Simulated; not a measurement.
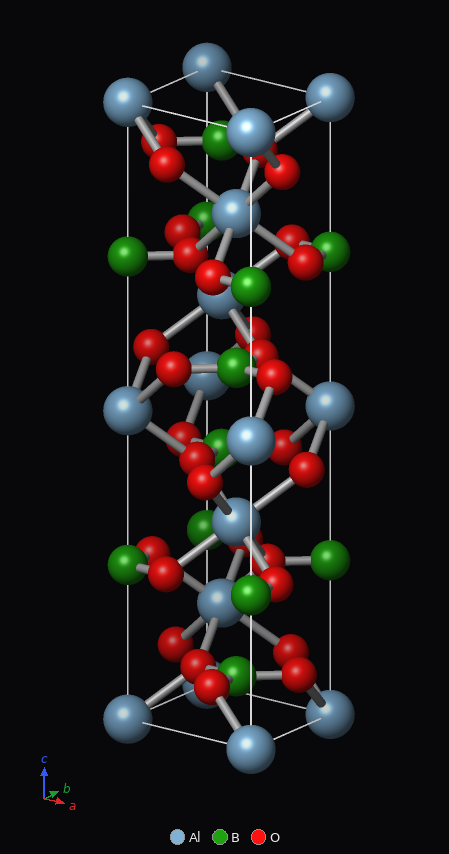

View slightly off an axis, drawn as a ball-and-stick model. One conventional unit cell is framed, with atoms on its boundary repeated. Cell: a = 4.43 Å, b = 4.43 Å, c = 13.63 Å, α = 90.00°, β = 90.00°, γ = 120.00°.

The geometry is that of a structure as deposited in the Crystallography Open Database, scaled to 97.5 % of the listed volume, without relaxation. It went into a calculation with the program.

Q: State composition, symmetry and coordination.

A: The solid is AlBO$_{3}$. The atoms follow space group R-3c (No. 167); the Bravais lattice is rhombohedral (trigonal R). In the cell are 6 Al, 6 B, 18 O, which makes 6 formula units. Around each Al lie six O in an octahedral arrangement at about 1.9 Å. B is linked to three O in a trigonal planar arrangement at about 1.4 Å. The coordination shell of O holds two Al and one B in a distorted trigonal planar arrangement (about 1.9 Å to Al, 1.4 Å to B). The bonds build a three-dimensional framework.

Electronic-structure method: DFT, PAW plane waves, PBE. Parameters: an energy cutoff of 420 eV, k-points about 0.24 Å⁻¹ apart, Gaussian smearing of 0.12 eV, no spin polarisation.

Q: Classify it as metallic or gapped, with the value.

A: An insulator at this level, with a gap of 6.05 eV on the k-mesh.

Q: State the Bader charges by element.

A: Al +2.57 e; B +2.37 e; O -1.65 e.

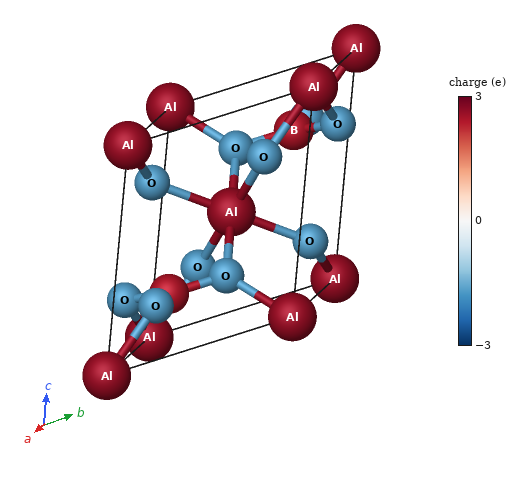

The atoms coloured by those charges. The run's cell of 10 atoms is drawn, so axes and origin can differ from the first picture.

Q: Is this an equilibrium geometry for the method given?

A: No. The largest force is 0.35 eV/Å, on O. The pressure is 14.0 GPa, so the cell would expand.

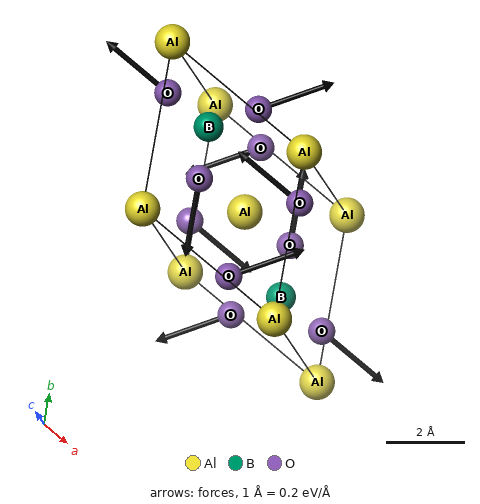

The forces as arrows. The run's cell of 10 atoms is drawn, so axes and origin can differ from the first picture.

Run time: the run behind this (10 atoms in its input) took 91 s (wall time) on one thread (processor not recorded). The program was a development build.
